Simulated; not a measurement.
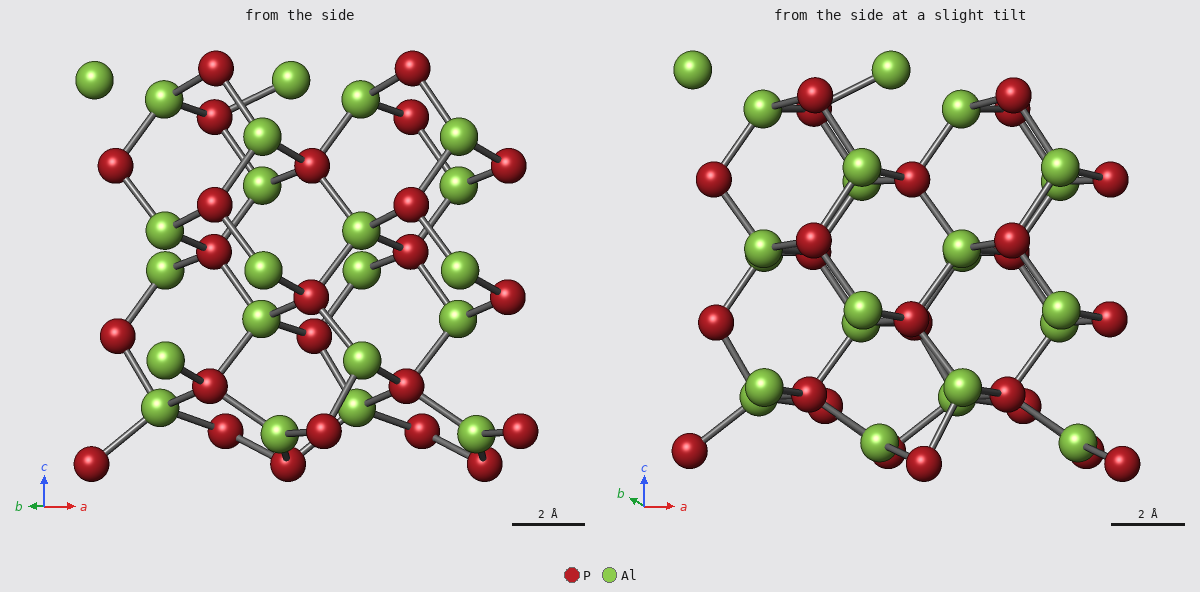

A ball-and-stick picture of a periodic slab, seen from the side and from the side at a slight tilt. The surface normal points up in side views; the vacuum is left out. 2×1 cells are drawn in the plane, with atoms at the edges repeated.

The cell holds 10 Al, 10 P. The slab was cut from bulk AlP (F-43m).

**How far does the slab extend along the normal?**

About 11 Å from the lowest to the highest atom.

**What facet is shown?**

(2 1 0).

Theory: DFT PBEsol, scalar-relativistic, plane waves, PAW. Numerical settings: wavefunction cutoff 420 eV, a 6×5×1 grid in reciprocal space, Gaussian smearing of 0.05 eV, no spin polarisation.

**Give the work function of each face.**

5.13 eV at the top and 4.99 eV at the bottom.

The structure was taken from a structure based on an entry of the Crystallography Open Database, from which, or from its relaxed cell, a slab was cut. The atoms were relaxed in a fixed cell with the program, DFT PBEsol, scalar-relativistic, plane waves, PAW.

Timing: the PBEsol relaxation behind this (20 atoms in its input) took 9.8 min (wall time) on 2 threads of Intel Xeon Platinum 8559C (Emerald Rapids), with a peak memory of 1.5 GiB. The host was shared, and the program was a development build.
